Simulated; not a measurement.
The cell of SbAs (R-3m). The cell is taken from the geometry relaxed at fixed volume with DFT PBEsol, scalar-relativistic, plane waves, PAW.

```cif
data_structure
_symmetry_space_group_name_H-M 'P 1'
_symmetry_Int_Tables_number 1
_cell_length_a 4.0358
_cell_length_b 4.0358
_cell_length_c 9.9964
_cell_angle_alpha 90.000
_cell_angle_beta 90.000
_cell_angle_gamma 120.000
_cell_volume 141.01
loop_
_atom_site_label
_atom_site_type_symbol
_atom_site_fract_x
_atom_site_fract_y
_atom_site_fract_z
_atom_site_occupancy
Sb1 Sb 0.66667 0.33333 0.83333 1
As1 As 0.00000 0.00000 0.00000 1
Sb2 Sb 0.33333 0.66667 0.16667 1
As2 As 0.66667 0.33333 0.33333 1
Sb3 Sb 0.00000 0.00000 0.50000 1
As3 As 0.33333 0.66667 0.66667 1
```

> Take as void every point where the procrystal density (the sum of the densities of spherically averaged neutral Hartree-Fock atoms) is below 0.01 e/bohr³. From Rb on the atoms have core potentials, so only their outer electrons count. What do the voids look like?

The voids take about 1.7 % of the cell (2.5 Å³ of 141.0 Å³) and are bounded by about 15 Å² of surface per cell. They are isolated pockets that do not connect across cells.

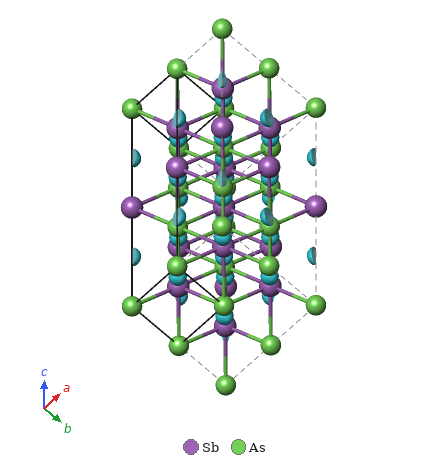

The voids drawn in 2×2×1 cells, view from a free direction. Pale faces close the region where the drawn box cuts it.

The PBEsol fixed-volume relaxation behind this (2 atoms in its input) took 6.2 s of wall time on 4 threads (processor not recorded). The program was a development build.
